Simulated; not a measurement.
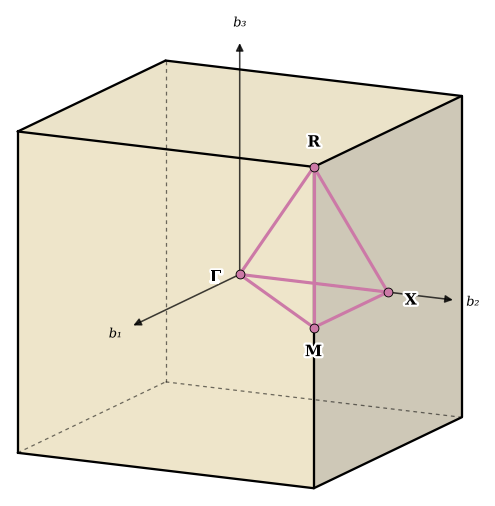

For La₃AlN, the input geometry of an electronic-structure calculation (not necessarily at equilibrium): the figure shows the first Brillouin zone with its special points and a band path. The drawing is computed from the coordinates (standard cell, symmetry found to 0.002 Å).

Labels and path follow the convention of Hinuma et al. (2017), as computed by seekpath; the arrows show the directions of the reciprocal primitive vectors b₁, b₂, b₃.

### Name the Bravais lattice of the crystal.

A simple cubic lattice (cP; extended symbol cP2). The zone is a cube: 6 faces (6 with 4 edges), 12 edges, 8 vertices.

### Write the standard path through the labelled points.

Γ–X–M–Γ–R–X | R–M

Cost: the run behind this (5 atoms in its input) needed 62 s of wall time on 2 threads of Arm Neoverse V2. The host was shared, and the program was a development build.
